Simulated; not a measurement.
Geometry relaxation, with input and output: Al$_{7}$Ga$_{8}$FeN$_{16}$ (charge +1) (part 3 of 3)

The same run, continued: Al$_{7}$Ga$_{8}$FeN$_{16}$ (defect cell, 32 atoms in the cell, total charge +1); DFT PBE, scalar-relativistic, plane waves, PAW, spin-polarised; cutoff 420 eV, 2×2×2 k-mesh, Gaussian smearing of 0.01 eV, collinear spins. The structure derives from a Materials Project entry. It belongs to a series of runs on one base structure; here: Fe on a Al site (c), charge +1, atoms relaxed at the host's cell, started again with a moment of 2 μB.

**Output, continued**
```
--- Relaxed structure (2 steps of the walk, 2 accepted, 0 SCFs on fresh bases) ---
  F+E_penalty+E_count = -44685.17601133 eV   max|allowed force component| = 1.782e-2 eV/Å
  atoms:
    - { symbol: Fe, position: [0.25, 0.5, 0.25] }
    - { symbol: Al, position: [-0.0010781723000000132, 0.2489218277, 0.7426839022] }
    - { symbol: Al, position: [0.5010781723, 0.24376207449999998, 0.25] }
    - { symbol: Al, position: [-0.006237925500000019, 0.7510781723, 0.25] }
    - { symbol: Al, position: [0.7500000000000002, 0.5, 0.7500000000000001] }
    - { symbol: Al, position: [0.25, 5.551115123125783e-17, 0.7500000000000001] }
    - { symbol: Al, position: [0.75, -5.551115123125783e-17, 0.25] }
    - { symbol: Al, position: [0.5062379255, 0.7562379255, 0.7573160978] }
    - { symbol: Ga, position: [0.0038874201, 8.819919999999981e-5, 0.0016020976] }
    - { symbol: Ga, position: [0.7499118007999999, 0.7515138983999999, 0.5037992209] }
    - { symbol: Ga, position: [0.24771467749999987, 0.7461125799, -0.0037992209] }
    - { symbol: Ga, position: [0.7500881992, 0.2538874201, 0.0016020976] }
    - { symbol: Ga, position: [0.5015138984000002, -8.819920000002518e-5, 0.5037992209] }
    - { symbol: Ga, position: [-0.0015138984000000212, 0.5022853224999999, 0.4983979024] }
    - { symbol: Ga, position: [0.49611257989999996, 0.4977146774999999, -0.0037992209] }
    - { symbol: Ga, position: [0.2522853225, 0.2484861016, 0.4983979024] }
    - { symbol: N, position: [0.008551933500000025, 0.25855193350000005, -0.0043207541] }
    - { symbol: N, position: [0.7528264561, 0.00282645609999993, 0.4977906326] }
    - { symbol: N, position: [0.2566032104, 0.003982671199999982, 0.000151231] }
    - { symbol: N, position: [0.7539826712, 0.5066032104, 0.000151231] }
    - { symbol: N, position: [0.5064519794, 0.25383144020000004, 0.4998487690000001] }
    - { symbol: N, position: [0.003831440200000008, 0.7564519794000001, 0.4998487690000001] }
    - { symbol: N, position: [0.5050358235000002, 0.7550358235000001, 0.0022093674] }
    - { symbol: N, position: [0.26287268759999993, 0.5128726876, 0.5043207541] }
    - { symbol: N, position: [0.2371273124, 0.7414480665000001, 0.25] }
    - { symbol: N, position: [0.9935480206000001, 0.49339678959999994, 0.7473794608] }
    - { symbol: N, position: [0.49144806649999995, 0.4871273124, 0.25] }
    - { symbol: N, position: [0.9949641765, 0.9971735439000001, 0.25] }
    - { symbol: N, position: [0.7460173288, 0.7461685598000001, 0.7526205392] }
    - { symbol: N, position: [0.24339678959999997, 0.2435480206, 0.7473794608] }
    - { symbol: N, position: [0.7471735439000001, 0.24496417650000002, 0.25] }
    - { symbol: N, position: [0.4961685598000001, 0.9960173288, 0.7526205392] }
--- Löwdin populations: 32 sites ---
  site symbol       q [e]    m [muB]
     0     Fe     14.7225     3.0218
     1     Al      1.8952     0.0123
     2     Al      1.8952     0.0123
     3     Al      1.8952     0.0123
     4     Al      1.8820     0.0005
     5     Al      1.8820     0.0005
     6     Al      1.8869     0.0013
     7     Al      1.8952     0.0123
     8     Ga     12.2612     0.0097
     9     Ga     12.2612     0.0097
    10     Ga     12.2612     0.0097
    11     Ga     12.2612     0.0097
    12     Ga     12.2612     0.0097
    13     Ga     12.2612     0.0097
    14     Ga     12.2612     0.0097
    15     Ga     12.2612     0.0097
    16      N      5.7571     0.1713
    17      N      5.8478     0.0109
    18      N      5.8445     0.0082
    19      N      5.8445     0.0082
    20      N      5.8445     0.0082
    21      N      5.8445     0.0082
    22      N      5.8478     0.0109
    23      N      5.7571     0.1713
    24      N      5.7571     0.1713
    25      N      5.8445     0.0082
    26      N      5.7571     0.1713
    27      N      5.8478     0.0109
    28      N      5.8445     0.0082
    29      N      5.8445     0.0082
    30      N      5.8478     0.0109
    31      N      5.8445     0.0082
  spilling = 0.003550 (of n_electrons = 220.000000)
```

**File populations.tsv**
```
# site	symbol	l	j	q_up	q_dn
# orbitals = lowdin
# n_electrons = 220.000000
# spilling = 0.003550
0	Fe	0_3S	-	0.985541	0.986366
0	Fe	0_4S	-	0.238010	0.217503
0	Fe	1_3P	-	2.995708	2.993455
0	Fe	2_3D	-	4.652898	1.653066
1	Al	0_3S	-	0.288766	0.286522
1	Al	1_3P	-	0.665013	0.654950
2	Al	0_3S	-	0.288766	0.286522
2	Al	1_3P	-	0.665013	0.654950
3	Al	0_3S	-	0.288766	0.286522
3	Al	1_3P	-	0.665013	0.654950
4	Al	0_3S	-	0.287377	0.287127
4	Al	1_3P	-	0.653907	0.653630
5	Al	0_3S	-	0.287377	0.287127
5	Al	1_3P	-	0.653907	0.653630
6	Al	0_3S	-	0.286799	0.286427
6	Al	1_3P	-	0.657301	0.656411
7	Al	0_3S	-	0.288766	0.286522
7	Al	1_3P	-	0.665013	0.654950
8	Ga	0_4S	-	0.416493	0.413609
8	Ga	1_4P	-	0.729531	0.723251
8	Ga	2_3D	-	4.989414	4.988856
9	Ga	0_4S	-	0.416493	0.413609
9	Ga	1_4P	-	0.729531	0.723251
9	Ga	2_3D	-	4.989414	4.988856
10	Ga	0_4S	-	0.416493	0.413609
10	Ga	1_4P	-	0.729531	0.723251
10	Ga	2_3D	-	4.989414	4.988856
11	Ga	0_4S	-	0.416493	0.413609
11	Ga	1_4P	-	0.729531	0.723251
11	Ga	2_3D	-	4.989414	4.988856
12	Ga	0_4S	-	0.416493	0.413609
12	Ga	1_4P	-	0.729531	0.723251
12	Ga	2_3D	-	4.989414	4.988856
13	Ga	0_4S	-	0.416493	0.413609
13	Ga	1_4P	-	0.729531	0.723251
13	Ga	2_3D	-	4.989414	4.988856
14	Ga	0_4S	-	0.416493	0.413609
14	Ga	1_4P	-	0.729531	0.723251
14	Ga	2_3D	-	4.989414	4.988856
15	Ga	0_4S	-	0.416493	0.413609
15	Ga	1_4P	-	0.729531	0.723251
15	Ga	2_3D	-	4.989414	4.988856
16	N	0_2S	-	0.746695	0.732205
16	N	1_2P	-	2.217517	2.060662
17	N	0_2S	-	0.705920	0.703933
17	N	1_2P	-	2.223416	2.214515
18	N	0_2S	-	0.706151	0.704489
18	N	1_2P	-	2.220163	2.213654
19	N	0_2S	-	0.706151	0.704489
19	N	1_2P	-	2.220163	2.213654
20	N	0_2S	-	0.706151	0.704489
20	N	1_2P	-	2.220163	2.213654
21	N	0_2S	-	0.706151	0.704489
21	N	1_2P	-	2.220163	2.213654
22	N	0_2S	-	0.705920	0.703933
22	N	1_2P	-	2.223416	2.214515
23	N	0_2S	-	0.746695	0.732205
23	N	1_2P	-	2.217517	2.060662
24	N	0_2S	-	0.746695	0.732205
24	N	1_2P	-	2.217517	2.060662
25	N	0_2S	-	0.706151	0.704489
25	N	1_2P	-	2.220163	2.213654
26	N	0_2S	-	0.746695	0.732205
26	N	1_2P	-	2.217517	2.060662
27	N	0_2S	-	0.705920	0.703933
27	N	1_2P	-	2.223416	2.214515
28	N	0_2S	-	0.706151	0.704489
28	N	1_2P	-	2.220163	2.213654
29	N	0_2S	-	0.706151	0.704489
29	N	1_2P	-	2.220163	2.213654
30	N	0_2S	-	0.705920	0.703933
30	N	1_2P	-	2.223416	2.214515
31	N	0_2S	-	0.706151	0.704489
31	N	1_2P	-	2.220163	2.213654
```

**Trajectory as extended XYZ (Å, eV, eV/Å), 2 frames, from step=1 to step=2**
```
32
Lattice="6.3365 0.0000 -4.4631 -6.3365 0.0000 -4.4631 0.0000 6.3365 4.4631" Properties=species:S:1:pos:R:3:forces:R:3 step=1 energy=-44685.17601
Fe   -1.5841    1.5841   -2.2316    0.0000   0.0000   0.0000
Al   -1.5841    4.7061    2.2085    0.0000   0.0180  -0.0063
Al    1.6305    1.5841   -2.2085   -0.0180   0.0000   0.0063
Al   -4.7988    1.5841   -2.2085    0.0180   0.0000   0.0063
Al    1.5841    4.7524   -2.2316    0.0000   0.0000   0.0000
Al    1.5841    4.7524    2.2316    0.0000   0.0000   0.0000
Al    4.7524    1.5841   -2.2316    0.0000   0.0000   0.0000
Al   -1.5841    4.7988   -2.2546    0.0000  -0.0180  -0.0063
Ga    0.0241    0.0102   -0.0106   -0.0023  -0.0034   0.0091
Ga   -0.0102    3.1923   -4.4525    0.0034  -0.0023  -0.0091
Ga   -3.1581   -0.0241   -4.4525   -0.0034   0.0023  -0.0091
Ga    3.1442    0.0102   -4.4737    0.0023  -0.0034   0.0091
Ga    3.1784    3.1923    0.0106   -0.0034  -0.0023  -0.0091
Ga   -3.1923    3.1581   -0.0106    0.0023   0.0034   0.0091
Ga   -0.0102   -0.0241   -4.4525    0.0034   0.0023  -0.0091
Ga    0.0241    3.1581   -0.0106   -0.0023   0.0034   0.0091
N    -1.5841   -0.0274   -1.2114    0.0000   0.0096  -0.0070
N     4.7524    3.1543   -1.1509    0.0000   0.0013   0.0005
N     1.6007    0.0010   -1.1624    0.0004  -0.0067   0.0104
N     1.5675    0.0010   -5.6255   -0.0004  -0.0067   0.0104
N     1.6007    3.1673   -1.1624    0.0004   0.0067   0.0104
N    -4.7690    3.1673   -1.1624   -0.0004   0.0067   0.0104
N    -1.5841    0.0140   -5.6140    0.0000  -0.0013   0.0005
N    -1.5841    3.1957   -1.2114    0.0000  -0.0096  -0.0070
N    -3.1957    1.5841   -3.2517    0.0096   0.0000   0.0070
N     3.1692    4.7358   -3.3008   -0.0067  -0.0004  -0.0104
N     0.0274    1.5841   -3.2517   -0.0096   0.0000   0.0070
N    -0.0140    1.5841   -7.7754    0.0013   0.0000  -0.0005
N    -0.0010    4.7690   -3.3008    0.0067   0.0004  -0.0104
N    -0.0010    4.7358    1.1624    0.0067  -0.0004  -0.0104
N     3.1823    1.5841   -3.3123   -0.0013   0.0000  -0.0005
N    -3.1673    4.7690   -3.3008   -0.0067   0.0004  -0.0104
32
Lattice="6.3365 0.0000 -4.4631 -6.3365 0.0000 -4.4631 0.0000 6.3365 4.4631" Properties=species:S:1:pos:R:3:forces:R:3 step=2 energy=-44685.17601
Fe   -1.5841    1.5841   -2.2316    0.0000   0.0000   0.0000
Al   -1.5841    4.7061    2.2085    0.0000   0.0178  -0.0064
Al    1.6305    1.5841   -2.2085   -0.0178   0.0000   0.0064
Al   -4.7988    1.5841   -2.2085    0.0178   0.0000   0.0064
Al    1.5841    4.7524   -2.2316    0.0000   0.0000   0.0000
Al    1.5841    4.7524    2.2316    0.0000   0.0000   0.0000
Al    4.7524    1.5841   -2.2316    0.0000   0.0000   0.0000
Al   -1.5841    4.7988   -2.2546    0.0000  -0.0178  -0.0064
Ga    0.0241    0.0102   -0.0106   -0.0022  -0.0033   0.0091
Ga   -0.0102    3.1923   -4.4525    0.0033  -0.0022  -0.0091
Ga   -3.1581   -0.0241   -4.4525   -0.0033   0.0022  -0.0091
Ga    3.1442    0.0102   -4.4737    0.0022  -0.0033   0.0091
Ga    3.1784    3.1923    0.0106   -0.0033  -0.0022  -0.0091
Ga   -3.1923    3.1581   -0.0106    0.0022   0.0033   0.0091
Ga   -0.0102   -0.0241   -4.4525    0.0033   0.0022  -0.0091
Ga    0.0241    3.1581   -0.0106   -0.0022   0.0033   0.0091
N    -1.5841   -0.0274   -1.2114    0.0000   0.0097  -0.0070
N     4.7524    3.1543   -1.1509    0.0000   0.0013   0.0004
N     1.6007    0.0010   -1.1624    0.0004  -0.0067   0.0104
N     1.5675    0.0010   -5.6255   -0.0004  -0.0067   0.0104
N     1.6007    3.1673   -1.1624    0.0004   0.0067   0.0104
N    -4.7690    3.1673   -1.1624   -0.0004   0.0067   0.0104
N    -1.5841    0.0140   -5.6140    0.0000  -0.0013   0.0004
N    -1.5841    3.1957   -1.2114    0.0000  -0.0097  -0.0070
N    -3.1957    1.5841   -3.2517    0.0097   0.0000   0.0070
N     3.1692    4.7358   -3.3008   -0.0067  -0.0004  -0.0104
N     0.0274    1.5841   -3.2517   -0.0097   0.0000   0.0070
N    -0.0140    1.5841   -7.7754    0.0013   0.0000  -0.0004
N    -0.0010    4.7690   -3.3008    0.0067   0.0004  -0.0104
N    -0.0010    4.7358    1.1624    0.0067  -0.0004  -0.0104
N     3.1823    1.5841   -3.3123   -0.0013   0.0000  -0.0004
N    -3.1673    4.7690   -3.3008   -0.0067   0.0004  -0.0104
```

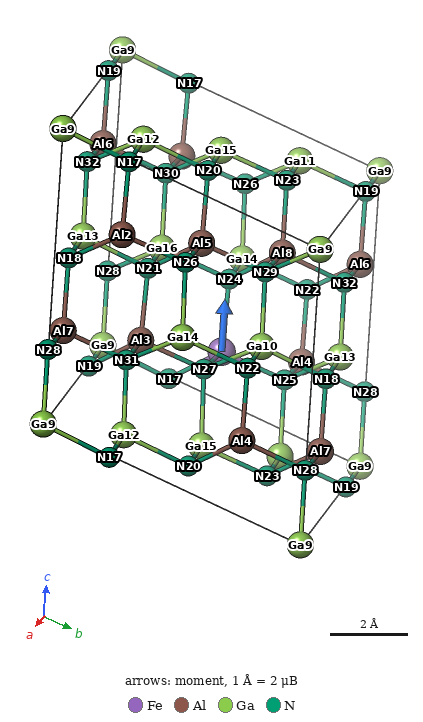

Fig. 1: Magnetic moments of the sites as blue arrows (ball-and-stick view of the cell of the calculation, seen slightly off an axis; atoms are numbered from 1 in the order of the input); small moments hardly show. The run is collinear, so the axis drawn is arbitrary. Site moments: Fe1 (2.81 μB); N17, N24, N25, N27 (0.10 μB). They are counted near the atoms and needn't add up to the moment of the cell.

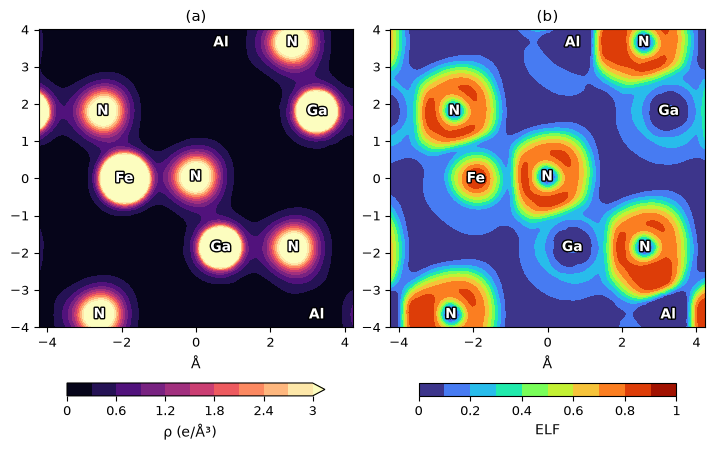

Fig. 2: (a) valence electron density; (b) electron localisation function on the (100) plane of the calculation cell. The plane passes through Fe, Al, Ga and N nuclei. Al–N (1.91 Å): ρ at the midpoint is about 0.66 e/Å³; the ELF peaks at about 0.90 between the atoms, which marks a shared but strongly polarised pair. Fe–N (1.91 Å): the density is about 0.85 e/Å³ at the midpoint; the ELF is about 0.35 at the midpoint. Ga–N (1.97 Å): the density is about 0.75 e/Å³ at the midpoint; the ELF is about 0.45 at the midpoint. Ga–N (2.01 Å): ρ at the midpoint is about 0.64 e/Å³; the ELF is about 0.45 at the midpoint. Away from the nuclei the density in this plane falls to 0.01 e/Å³ at its lowest. The strong features right at Fe lie inside the PAW spheres (semicore, d or f shells) and say nothing about bonding. The fields are those of the smooth PAW valence density.

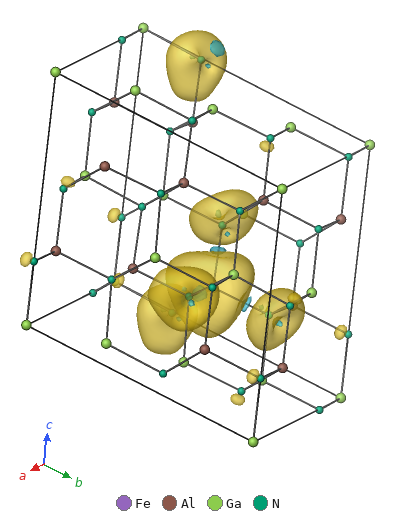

Fig. 3: Isosurfaces of the spin density (up minus down) at +0.015 (yellow) and −0.015 e/Å³ (cyan), seen slightly off an axis. Sticks mark near contacts. The outline is the calculation cell. The largest spin moments sit on Fe: +2.8 μB in one cell of 32 atoms: a single local moment. The cell of the calculation (32 atoms) carries 4.0 μB net.

Timing: the PBE relaxation behind this (32 atoms in its input) took 17 s (wall time) on 4 threads of Intel Xeon 6975P-C (Granite Rapids), with a peak memory of 1.4 GiB. Command: `dft run input.yaml --threads 4 --pin off --max-ram 6144MiB --backend cpu --events-out ev --progress --plain --runs-dir out`. The machine was shared with other jobs. The program was a development build.
